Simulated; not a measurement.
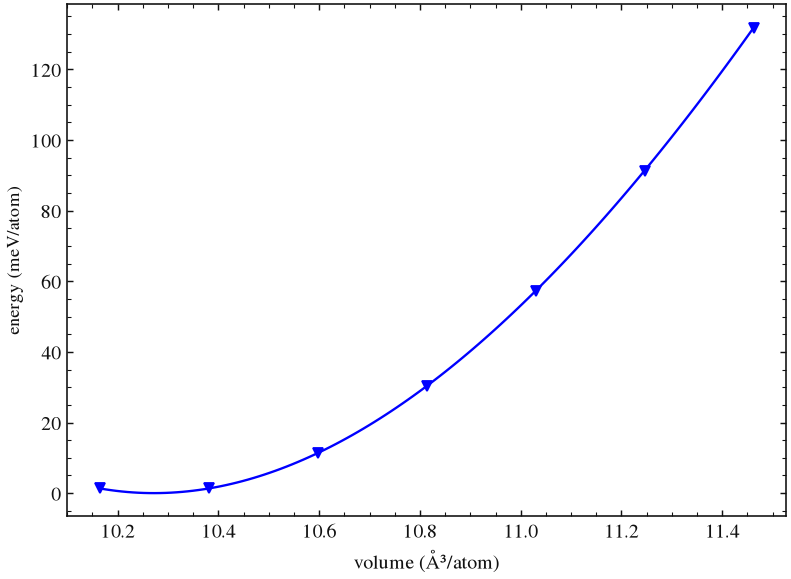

The picture above shows the energy against volume.

Calculation: all-electron LAPW DFT, no spin polarisation; energies at scaled volumes of the given cell, shape and fractions fixed, counted from the fit's minimum, third-order Birch-Murnaghan fit. Level: LDA.

For which of these solids was it computed?
A. BW, Cmcm (No. 63)
B. Ge, Imma (No. 74)
C. AlAs, P6_3mc (No. 186)
D. TaN, Fm-3m (No. 225)

Answer. D, TaN: energy from 1 meV/atom to 132 meV/atom, V0 10.27 Å³/atom, B0 374 GPa. The others give: Ge, energy from 0.09 meV/atom to 56.32 meV/atom, V0 17.95 Å³/atom, B0 83.4 GPa; AlAs, energy from 0.05 meV/atom to 32.81 meV/atom, V0 22.29 Å³/atom, B0 75.3 GPa; BW, energy from 0.79 meV/atom to 83.11 meV/atom, V0 10.09 Å³/atom, B0 374 GPa.

For AlAs, limits of the calculation: the atomic fractions, and in a volume scan the shape, are frozen while scaling, which makes layered, chain and framework solids too stiff.

For BW, limits of the calculation: the atomic fractions, and in a volume scan the shape, are frozen while scaling, which makes layered, chain and framework solids too stiff.

For Ge, limits of the calculation: the atomic fractions, and in a volume scan the shape, are frozen while scaling, which makes layered, chain and framework solids too stiff.

Time and hardware: 4 timed runs behind this (LDA equation of state; inputs of 2 to 4 atoms) took 95 s to 5.6 min of wall time each, on 1 to 2 threads of various AMD EPYC, Arm Neoverse and Intel Xeon processors. The hosts were shared, so the times are rough. The program was a development build.
